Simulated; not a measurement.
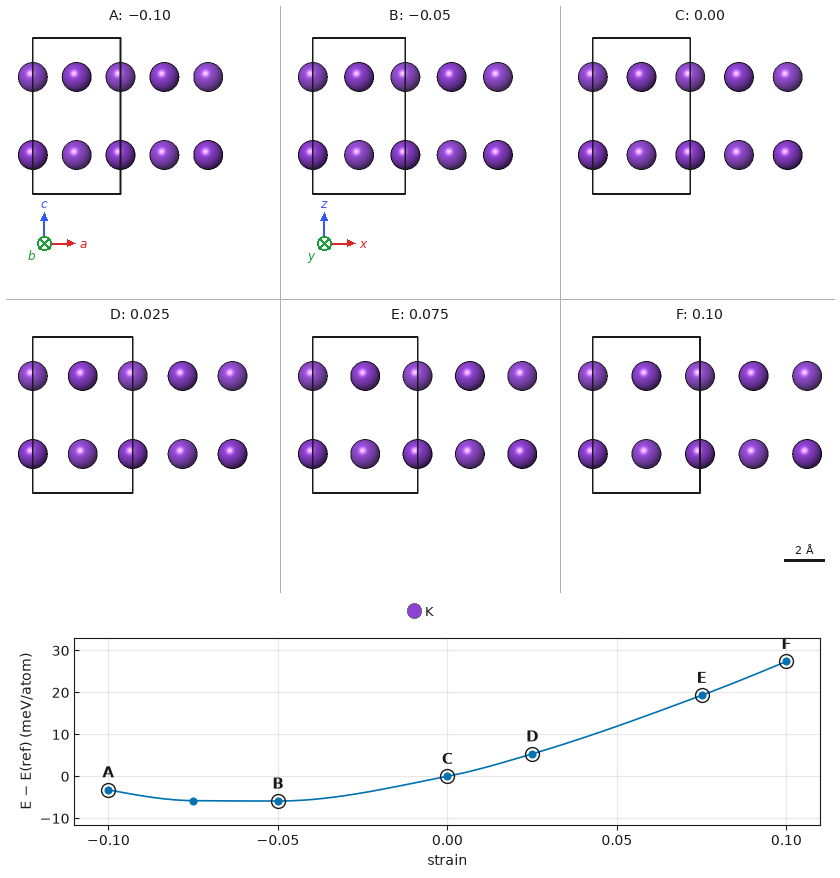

A scan of a crystal of K (Cmcm): the cell is strained along x alone, with the atoms kept at their fractional coordinates. x, y and z are the Cartesian axes of the input. The lettered frames are marked on the plot. A ball-and-stick model of the conventional cell (2 times the calculation's cell), repeated 2 × 2 × 1 with one cell outlined, seen along the b axis. Lengths and directions refer to the drawn axes.

Method: DFT PBE+D3(BJ), scalar-relativistic, plane waves, PAW. (plane-wave cutoff 420 eV; k-point mesh 12 × 12 × 6; occupations gaussian; smearing width 0.15 eV; no spin polarisation). Energies (free energies at the smearing named) are counted from the cell as listed in its source, which wasn't relaxed.

Read off the main features of the energy profile.

The lowest computed point lies at the strain −0.05 (−5.9 meV/atom). At the ends of the scan the energy is −3.2 meV/atom (−0.10) and 27.4 meV/atom (0.10). The distortion keeps the space group Cmcm. At the strain −0.10 the cell of the drawing goes a 4.876 → 4.388 Å.

The computed points:

```
strain  E − E(ref) (meV/atom)
−0.100                   −3.2
−0.075                   −5.8
−0.050                   −5.9
 0.000                    0.0
 0.025                    5.3
 0.075                   19.3
 0.100                   27.4
```

Time and hardware: 7 of the runs behind this (PBE+D3(BJ) single point; inputs of 2 atoms) took 11 to 13 s of wall time each (median 12 s), on one thread (processor not recorded). Launch command: `dft run input.yaml --threads 1 --pin off --max-ram 1228MiB --backend cpu --events-out ev --progress --plain --runs-dir out`. The program was a development build.
